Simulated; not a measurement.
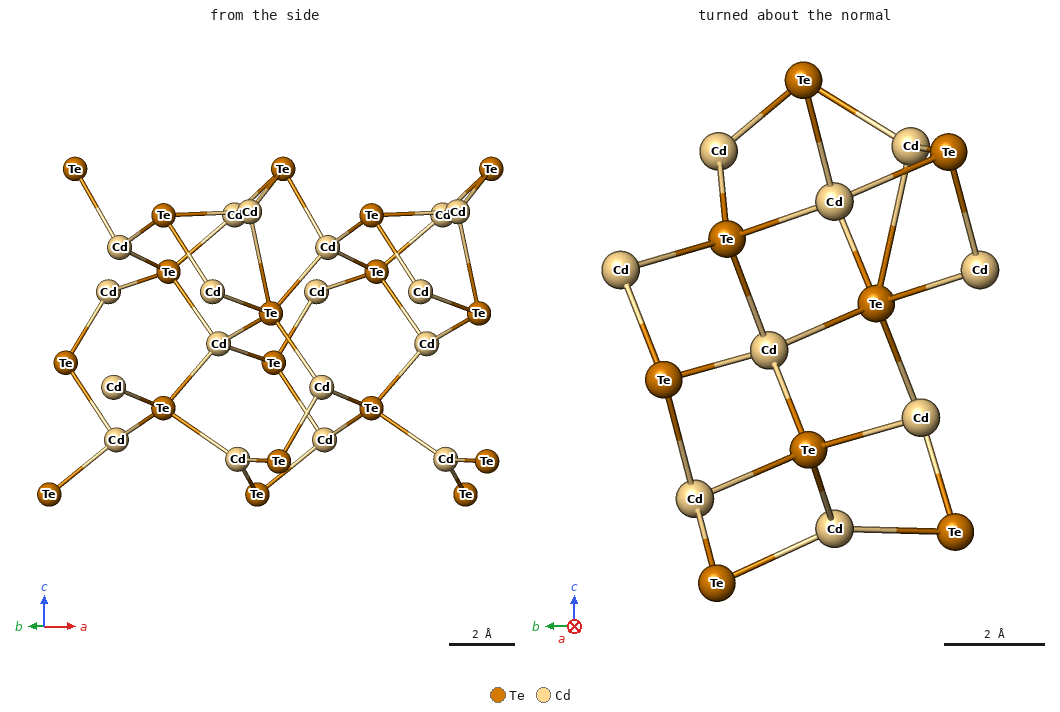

A ball-and-stick picture of a periodic slab, seen from the side and turned about the normal. The surface normal points up in side views; the vacuum is left out. 2×1 cells are drawn in the plane, with atoms at the edges repeated.

The cell holds 8 Cd, 8 Te. The slab was cut from bulk CdTe (F-43m).

Q: Which atoms form the outer planes?

A: The top face ends in Te, the bottom face in Te.

Q: How far apart are the outermost atoms along the normal?

A: About 10 Å from the lowest to the highest atom.

Q: Along which plane was the crystal cut?

A: (2 1 0).

Theory: DFT PBEsol, scalar-relativistic, plane waves, PAW. Numerical settings: plane-wave cutoff 420 eV, a 5×4×1 sampling of the Brillouin zone, Gaussian smearing of 0.05 eV, no spin polarisation.

Q: What work functions does the calculation give?

A: 4.05 eV at the top and 5.31 eV at the bottom.

The structure was taken from a structure based on an entry of the Crystallography Open Database, from which, or from its relaxed cell, a slab was cut. The atoms were relaxed in a fixed cell with DFT PBEsol, scalar-relativistic, plane waves, PAW.

Cost: the PBEsol relaxation behind this (16 atoms in its input) took 24 min on 4 threads of Intel Xeon Platinum 8259CL (Skylake/Cascade Lake), with a peak memory of 4.7 GiB. Launch command: `dft run input.yaml --threads 4 --pin off --max-ram 10240MiB --backend cpu --events-out ev --progress --plain --runs-dir out`. The host was shared, and the program was a development build.
